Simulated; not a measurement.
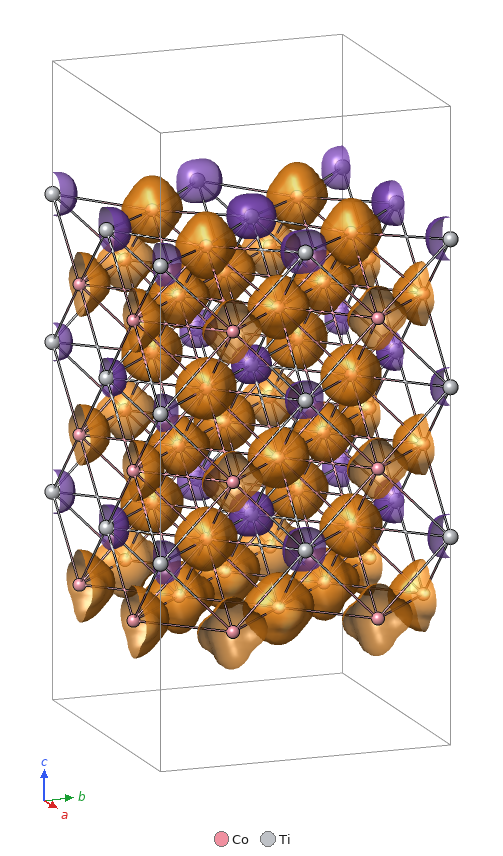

*TiCo$_{3}$ (slab). Isosurfaces of the magnetisation density (up minus down) at +0.15 (orange) and −0.15 e/Å³ (purple), seen slightly off an axis. Sticks mark near contacts.*

Relaxed with some atoms held in place (force components of up to 0.4 eV/Å remain on those); spin-polarised.

All numbers below come from DFT PBE, scalar-relativistic, plane waves, PAW.

Core electrons are frozen (PAW), and the valence fields are smoothed inside the atomic spheres.

```cif
data_structure
_symmetry_space_group_name_H-M 'P 1'
_symmetry_Int_Tables_number 1
_cell_length_a 3.6047
_cell_length_b 3.6047
_cell_length_c 26.0118
_cell_angle_alpha 90.000
_cell_angle_beta 90.000
_cell_angle_gamma 90.000
_cell_volume 338.00
loop_
_atom_site_label
_atom_site_type_symbol
_atom_site_fract_x
_atom_site_fract_y
_atom_site_fract_z
_atom_site_occupancy
Co1 Co 0.00000 0.50000 0.32677 1
Co2 Co 0.50000 0.00000 0.32677 1
Ti1 Ti 0.00000 0.00000 0.39606 1
Co3 Co 0.50000 0.50000 0.39606 1
Co4 Co 0.00000 0.50000 0.46535 1
Co5 Co 0.50000 0.00000 0.46535 1
Ti2 Ti 0.00000 0.00000 0.53448 1
Co6 Co 0.50000 0.50000 0.53524 1
Co7 Co 0.00000 0.50000 0.60448 1
Co8 Co 0.50000 0.00000 0.60448 1
Ti3 Ti 0.00000 0.00000 0.67131 1
Co9 Co 0.50000 0.50000 0.66683 1
```

Question: Where is the spin, and how is it ordered?

Answer: The spin density sits on Co: +1.6 μB (×2) and +1.0 μB (×7); Ti: −0.5 μB (×2) in one cell of 12 atoms, with smaller moments on other sites: Ti (up to −0.37 μB): ferrimagnetic (opposed moments on unlike sites) in this solution. The cell of the calculation (12 atoms) carries 8.2 μB of net spin moment.

Cost: a run of the PBE relaxation behind this (12 atoms in its input) took 2.3 min of wall time on 4 threads of Intel Xeon 6975P-C (Granite Rapids), with a peak memory of 1.7 GiB. Launch command: `dft run input.yaml --threads 4 --pin off --max-ram 10240MiB --backend cpu --events-out ev --progress --plain --runs-dir out`. The host was shared with other jobs. The program was a development build.
